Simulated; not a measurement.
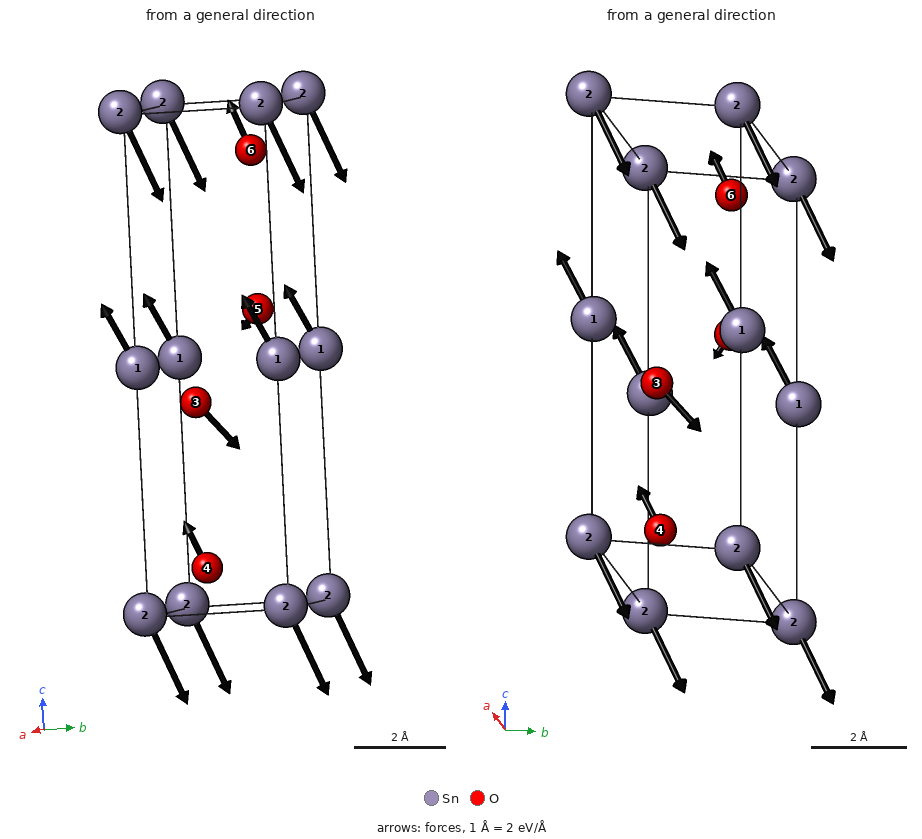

View from two general directions, drawn as a spheres-only model. The box is the simulation cell; atoms on or close to its faces, edges and corners are drawn wherever they repeat. The arrows are the computed forces on the atoms.

System: SnO$_{2}$. The calculation used DFT r2SCAN, scalar-relativistic, plane waves, PAW, with a kinetic-energy cutoff of 500 eV, a 12×12×2 mesh of k-points, Gaussian smearing of 0.05 eV, no spin polarisation.

**Would an optimiser stop at this geometry?**

No. The atoms still feel forces of up to about 3.5 eV/Å, far above a usual threshold of 0.01 to 0.03 eV/Å.

**Which atom has the biggest force on it?**

Sn2, about 3.5 eV/Å.

Origin of the cell: a structure listed in the Materials Project. The cell was then strained or its atoms displaced on purpose. A calculation with the program used it as input.

Run time: a run of the r2SCAN single point behind this (6 atoms in its input) took 2.2 min on one thread of Arm Neoverse V1, with a peak memory of 0.77 GiB. The host was shared with other jobs. The program was a development build.
